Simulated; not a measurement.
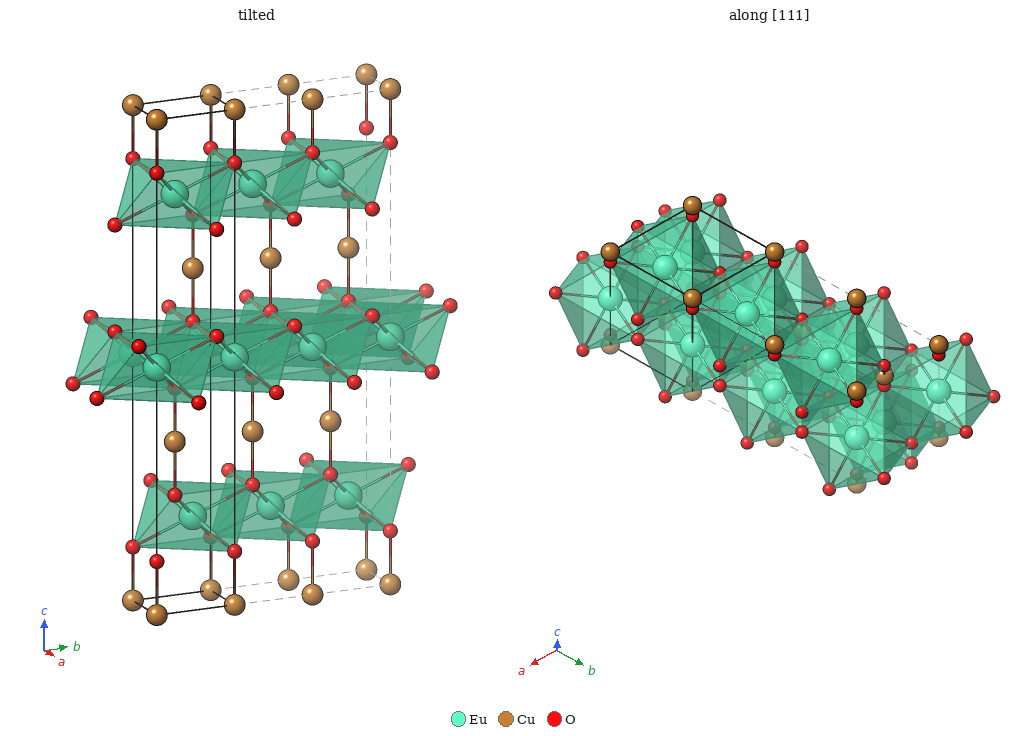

View slightly off an axis and along [111], drawn as a polyhedral model. A block of 1×3×1 cells is shown, with one conventional unit cell in solid outline. Some neighbours outside the box are added.

Describe the crystal.

- It has the composition EuCuO2.
- The structure has R-3m (No. 166) symmetry and a rhombohedral (trigonal R) lattice.
- It belongs to the family called delafossite (3R) type.
- Counting shared atoms by their share gives 3 Eu, 3 Cu, 6 O, or 12 atoms.
- The polyhedra are EuO6 octahedra; they share edges.
- The neighbours of Eu are six O in a distorted octahedral arrangement. Each Cu has two O in a linear arrangement. O is linked to three Eu and one Cu in a distorted tetrahedral arrangement.
- The bonds build a three-dimensional framework.

The structure was taken from a structure as deposited in the Crystallography Open Database. The cell was then strained or its atoms displaced on purpose. An electronic-structure calculation with the program was run on it.

At this level of theory the cell isn't at rest (force components up to 1.2 eV/Å), so its distances can differ from those at equilibrium, the more so the softer the solid.

Time and hardware: the run behind this (4 atoms in its input) needed 3.7 min on 2 threads of Arm Neoverse V1, with a peak memory of 1.7 GiB. Launch command: `dft run input.yaml --threads 2 --pin off --max-ram 6144MiB --backend cpu --events-out ev --progress --plain --runs-dir out`. The host was shared, so the time is rough. The program was a development build.
